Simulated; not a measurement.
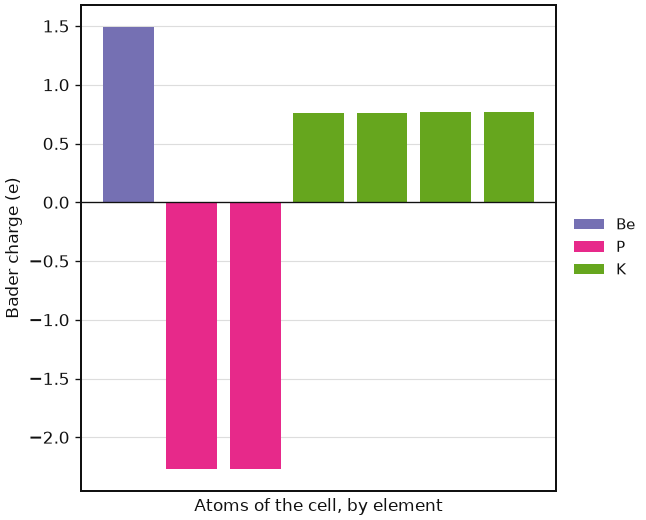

Bader charges of the atoms (positive: electrons lost).

The material is K4BeP2, space group R-3m, 7 atoms in the cell, a database entry, rescaled; a = 5.66 Å, b = 5.66 Å, c = 9.09 Å, α = 108.13°, β = 90.00°, γ = 120.00°.

Computed with an electronic-structure code: DFT with r2SCAN, PAW plane waves, no spin polarisation, 6×6×6 k mesh, 500 eV cutoff, Fermi-Dirac smearing of 0.016 eV.

Q: What are the charges by element?

A: The Bader charges are Be +1.49 e, K +0.76 e and P −2.27 e. Summed over the cell, K gives up most (3.0 e) and P takes most (4.5 e).

Timing: the run behind this (7 atoms in its input) needed 88 s of wall time on one thread (processor not recorded). The program was a development build.
